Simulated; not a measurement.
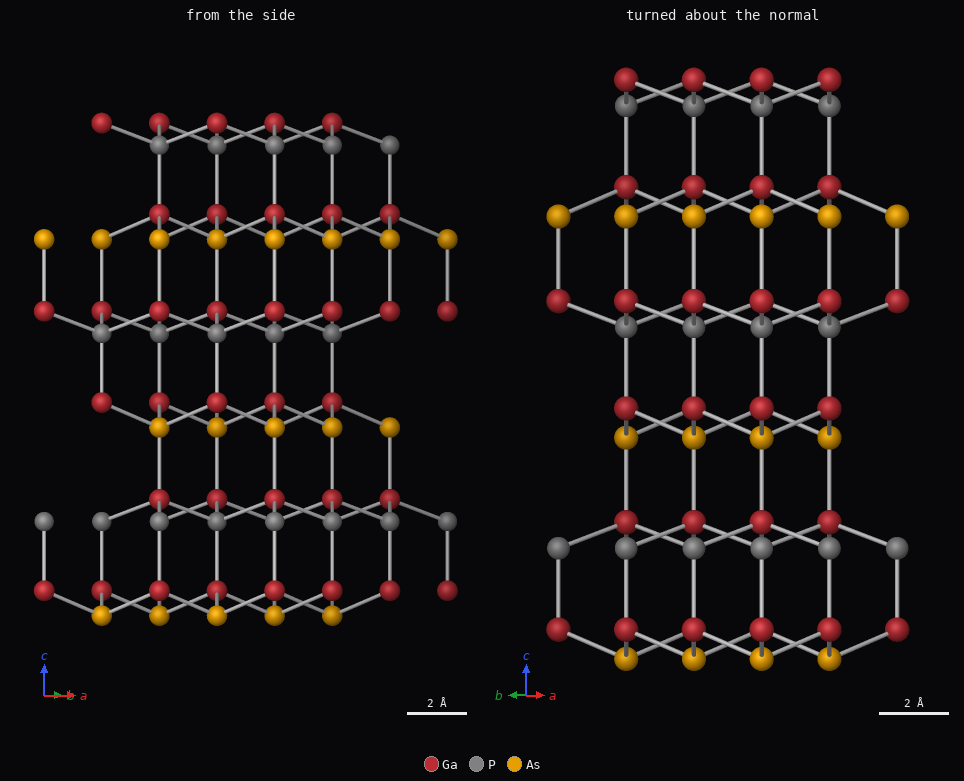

A ball-and-stick picture of a periodic slab, seen from the side and turned about the normal. The surface normal points up in side views; the vacuum is left out. 2×3 cells are drawn in the plane, with atoms at the edges repeated.

The cell holds 6 Ga, 3 As, 3 P.

Question: Which atoms form the outer planes?

Answer: The top face ends in Ga, the bottom face in As. The faces differ, so the slab can carry a dipole.

Question: Give the thickness from the bottom atom to the top atom.

Answer: About 17 Å from the lowest to the highest atom.

Question: What layers make up the slab, from top to bottom?

Answer: Twelve planes: Ga / P / Ga / As / Ga / P / Ga / As / Ga / P / Ga / As.

Origin of the cell: a structure listed in the Materials Project. The crystal was then opened or pressed together across a cut. It was run through an electronic-structure code as a DFT input.

At this level of theory the run's own cell isn't at rest (forces up to 0.7 eV/Å), so its distances can differ from those at equilibrium, the more so the softer the solid.

Time and hardware: the r2SCAN single point behind this (12 atoms in its input) took 24 s of wall time on 2 threads of AMD EPYC 9R45 (Zen 5), with a peak memory of 1.4 GiB. The host was shared with other jobs. The program was a development build.
